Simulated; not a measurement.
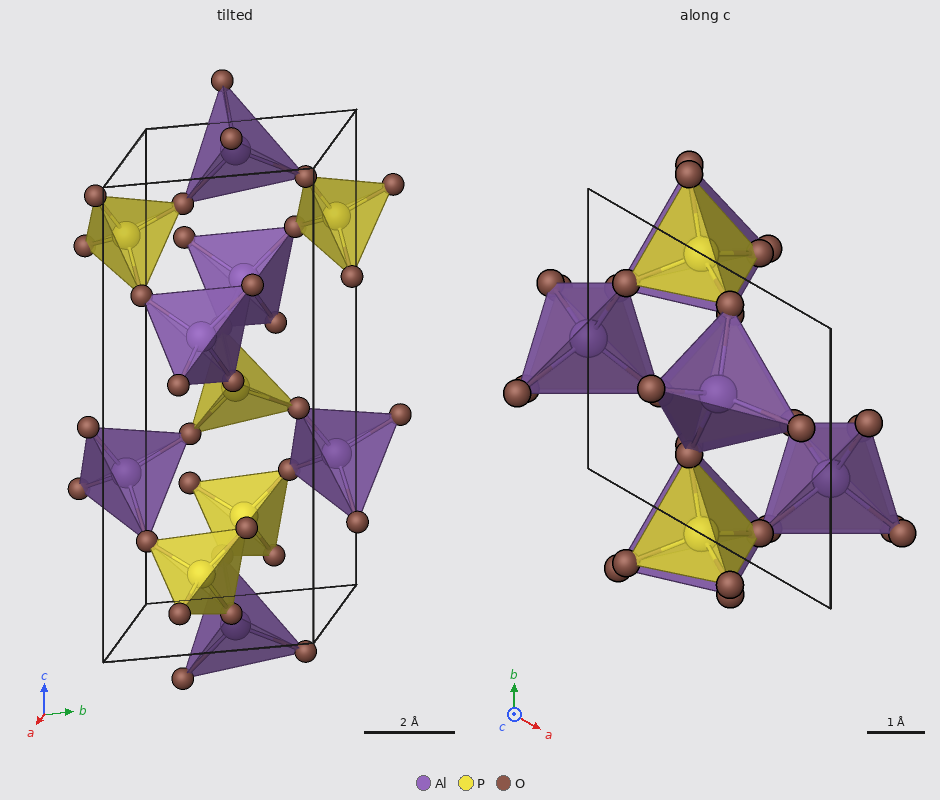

An orthographic polyhedral view of the structure, slightly off an axis and along the c axis. One conventional unit cell is framed, with atoms on its boundary repeated. Some atoms of the next cells are drawn as well.

Cell parameters: a = 4.94 Å, b = 4.94 Å, c = 10.96 Å, α = 90.00°, β = 90.00°, γ = 120.00°.

Connected in the drawing: Al–O up to 2.19 Å, O–P up to 2.01 Å (cut-off distances).

The composition is AlPO4.

> State the space group and its number.

P3_121 (No. 152), with Al on 3a, P on 3b, O on 6c and O on 6c.

> What does the coordination shell of P look like?

Each P has four O in a tetrahedral arrangement at about 1.5 Å.

> In how many dimensions do the bonds extend?

The bonds build a three-dimensional framework.

Origin of the cell: a structure listed in the Materials Project. Earlier steps of the study may have refined or changed the cell and positions. It went into a calculation with the program.

At this level of theory the cell isn't at rest (compressed, at 7 GPa and force components up to 0.6 eV/Å), so its distances can differ from those at equilibrium, the more so the softer the solid.

Time and hardware: a run of the calculation behind this (18 atoms in its input) took 21 s of wall time on one thread of Arm Neoverse V2. Launch command: `dft run input.yaml --threads 1 --pin off --max-ram 2560MiB --backend cpu --events-out ev --progress --plain --runs-dir out`. The host was shared, and the program was a development build.
